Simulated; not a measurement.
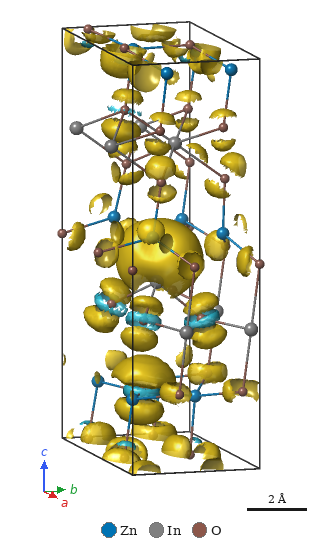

*An oxygen vacancy in Zn3In2O6 (44-site supercell, charge +2 at the neutral defect's positions). Change of density from the neutral defect, for each electron removed, positive where density is lost: yellow surfaces at +0.004 and cyan ones at −0.004 1/Å³, in the supercell (defect at the centre) seen slightly off an axis (the regions close to the nuclei are left out). Cores are masked to 0.8 Å (Zn), 0.9 Å (In) and 0.6 Å (O).*

Host space group R3m; k mesh 2×2×1, Gaussian smearing of 0.05 eV; spin-polarised; the charge is compensated by a uniform background, with no correction for the cell's size. The host cell comes from a database of computed structures, not from a measurement. Periodic copies of the defect are only 6.9 Å apart, so its states may overlap. The defect started at one place with small seeded moments; other sites and spin states weren't tried.

Method: DFT PBE, scalar-relativistic, plane waves, PAW.

Core electrons are frozen (PAW), so the fields are smoothed inside the atomic spheres.

**Where does the charge come from or go?**

The map is the change of the whole density, so it holds the host's screening as well as the carrier: under 10 % of it stands above the even share that like atoms far from the site hold, and about 10 % lies on the one atoms within 1.4 Å of the site, out of 43. The largest shares are on one In atom 1.2 Å from the site (10 %) and one O atom 5.0 Å from the site (under 10 %).
- Shares are sums over atomic cells sized by the Bader volumes.
- The moment goes from 0.0 to 0.4 μB; a value that isn't whole means levels partly filled under the smearing.

Run times: 5.6 min (charged defect), 15 s (perfect supercell) and 4.6 min (neutral defect), on 4 threads of Arm Neoverse N1, with other jobs on the host.
